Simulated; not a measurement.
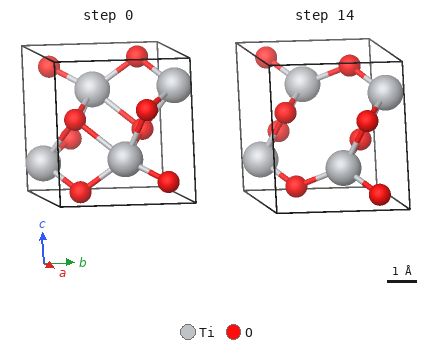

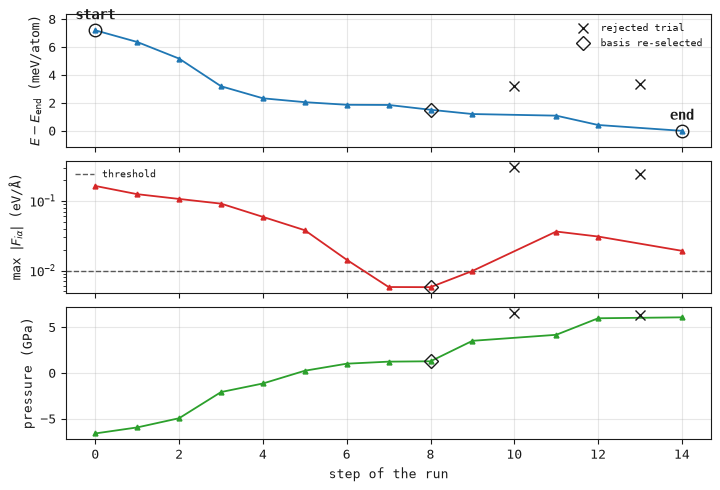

First and last geometry of a relaxation of a crystal of TiO$_{2}$ (set up in P2_1/c), with the history of the run. A ball-and-stick model of the cell of the calculation, seen slightly off an axis.

Case: volume × 1.03, shape and atoms relaxed.

The calculation used an electronic-structure code, DFT PBE, scalar-relativistic, plane waves, PAW. Set-up: plane-wave cutoff 420 eV; k-point mesh 6 × 6 × 6; occupations gaussian; smearing width 0.02 eV; no spin polarisation; cell relaxed at fixed volume; force threshold 0.01 eV/Å; at most 30 steps.

Question: What do the curves and the structures tell?

Answer: The run was cut off at its time limit before it had confirmed the relaxation, so the last structure need not be the relaxed one. Over 11 accepted moves (14 points after the start) the energy falls by 7.2 meV per atom. Largest force component: 0.16 eV/Å at the start, 0.019 eV/Å at the end. The pressure goes from −6.60 to 6.09 GPa. The line search rejected the trial steps at points 10, 13 of the run, counted from 0. At 1 point the geometry stayed and the basis and grid were re-selected for the new cell (energy shift of 0.3 meV per atom at most each time). The largest moves relative to the cell, 0.43 Å, are those of O atoms. Largest moves by element: O 0.43 Å, Ti 0.24 Å. The drawn cell changes at constant volume: a 4.903 → 4.972 Å (+1.4 %), b 4.954 → 4.864 Å (−1.8 %), c 5.154 → 5.277 Å (+2.4 %), β 100.3° → 105.2°. Near-neighbour distances that change, for instance: O–Ti 2.328 → 2.992 Å, O–Ti 2.006 → 1.893 Å, O–Ti 2.159 → 2.059 Å, Ti–Ti 3.202 → 3.125 Å. Bond angles that change, for instance: Ti–O–Ti 109.7° → 127.9°, Ti–O–Ti 145.7° → 131.4°, O–Ti–O 113.0° → 98.7°. The space group stays P2_1/c (No. 14).

```json
{"step": "0", "E − E(0), meV/atom": "0.00", "largest force component, eV/Å": "0.1644", "pressure, GPa": "-6.60", "note": ""}
{"step": "1", "E − E(0), meV/atom": "-0.84", "largest force component, eV/Å": "0.1252", "pressure, GPa": "-5.95", "note": ""}
{"step": "2", "E − E(0), meV/atom": "-2.03", "largest force component, eV/Å": "0.1070", "pressure, GPa": "-4.94", "note": ""}
{"step": "3", "E − E(0), meV/atom": "-4.01", "largest force component, eV/Å": "0.0916", "pressure, GPa": "-2.08", "note": ""}
{"step": "4", "E − E(0), meV/atom": "-4.87", "largest force component, eV/Å": "0.0590", "pressure, GPa": "-1.14", "note": ""}
{"step": "5", "E − E(0), meV/atom": "-5.15", "largest force component, eV/Å": "0.0380", "pressure, GPa": "0.25", "note": ""}
{"step": "6", "E − E(0), meV/atom": "-5.34", "largest force component, eV/Å": "0.0143", "pressure, GPa": "1.02", "note": ""}
{"step": "7", "E − E(0), meV/atom": "-5.35", "largest force component, eV/Å": "0.0058", "pressure, GPa": "1.24", "note": ""}
{"step": "8", "E − E(0), meV/atom": "-5.69", "largest force component, eV/Å": "0.0058", "pressure, GPa": "1.28", "note": "same geometry, new basis"}
{"step": "9", "E − E(0), meV/atom": "-6.00", "largest force component, eV/Å": "0.0099", "pressure, GPa": "3.52", "note": ""}
{"step": "10", "E − E(0), meV/atom": "-3.97", "largest force component, eV/Å": "0.3126", "pressure, GPa": "6.58", "note": "rejected"}
{"step": "11", "E − E(0), meV/atom": "-6.11", "largest force component, eV/Å": "0.0364", "pressure, GPa": "4.18", "note": ""}
{"step": "12", "E − E(0), meV/atom": "-6.78", "largest force component, eV/Å": "0.0308", "pressure, GPa": "5.99", "note": ""}
{"step": "13", "E − E(0), meV/atom": "-3.83", "largest force component, eV/Å": "0.2438", "pressure, GPa": "6.30", "note": "rejected"}
{"step": "14", "E − E(0), meV/atom": "-7.20", "largest force component, eV/Å": "0.0192", "pressure, GPa": "6.09", "note": ""}
```

Run time: the PBE fixed-volume relaxation behind this (12 atoms in its input) was stopped at its time limit after 4.4 min of wall time on 2 threads of Arm Neoverse V2, with a peak memory of 0.71 GiB. The command was `dft run input.yaml --threads 2 --pin off --max-ram 5120MiB --backend cpu --events-out ev --progress --plain --runs-dir out`. The host was shared with other jobs. The program was a development build.
